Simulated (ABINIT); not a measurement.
System: KTaO₃ (space group Pm-3m).

Method: plane-wave DFT, no spin polarisation; energies at scaled volumes of the given cell, shape and fractions fixed, counted from the fit's minimum, third-order Birch-Murnaghan fit (ABINIT 10.8.3). All runs: no spin polarisation.

| setting | value |
| --- | --- |
| k mesh | 7×7×7 |
| occupations | Fermi–Dirac |
| smearing width | 0.05 eV |

Settings that differ: LDA: wave cutoff 626 eV, potentials JTH-PAW-LDA-v2.0; r2SCAN: wave cutoff 762 eV, potentials JTH-PAW-PBE-v2.0; PBEsol: wave cutoff 626 eV, potentials JTH-PAW-PBE-v2.0.

Predict the energy against volume, with one curve for each functional. The cases: LDA; r2SCAN; PBEsol.

The fitted equilibrium volumes, smallest first, are LDA 12.329, PBEsol 12.699, r2SCAN 12.717 Å³/atom. The fitted bulk moduli, smallest first, are PBEsol 202.4, r2SCAN 208.4, LDA 218.4 GPa.

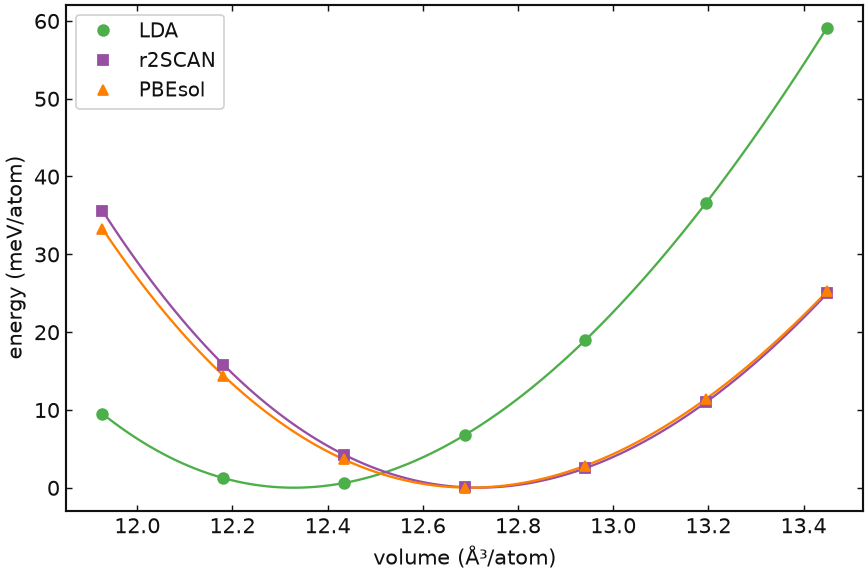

Limits of the calculation: pressures at fixed basis lie under the slope of the energies.

Timing: 3 timed runs behind this (inputs of 5 atoms) needed 2.6 to 7.7 min of wall time each, on 1 to 4 threads or MPI ranks of AMD EPYC 9R45 (Zen 5) or Intel Xeon Platinum 8488C (Sapphire Rapids). The hosts were shared, so the times are rough.
